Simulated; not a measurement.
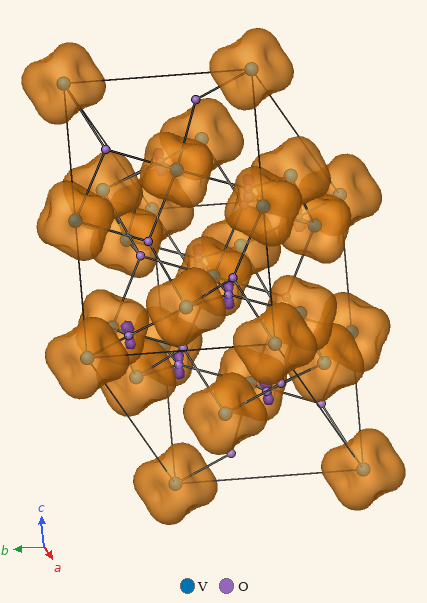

Figure. V₃O₅. Isosurfaces of the spin density at +0.1 (orange) and −0.1 e/Å³ (purple), seen at an oblique angle. Sticks mark near contacts.

Space group C2/c; spin-polarised.

The calculation used DFT PBEsol, scalar-relativistic, plane waves, PAW.

In a PAW calculation such maps are meaningful between the atoms, not at the nuclei.

Question: Describe the spin distribution.

Answer: The largest spin moments sit on V: +1.3 μB (×4) and +1.2 μB (×8) in one cell of 32 atoms, with smaller moments on other sites: O (up to −0.05 μB): parallel main moments (a ferromagnetic arrangement) in this solution. The cell of the calculation (16 atoms) carries 9.9 μB of net spin moment.

Cost: the PBEsol cell relaxation behind this (16 atoms in its input) needed 3 min of wall time on 4 threads of Intel Xeon 6975P-C (Granite Rapids), with a peak memory of 2.4 GiB. The host was shared with other jobs. The program was a development build.
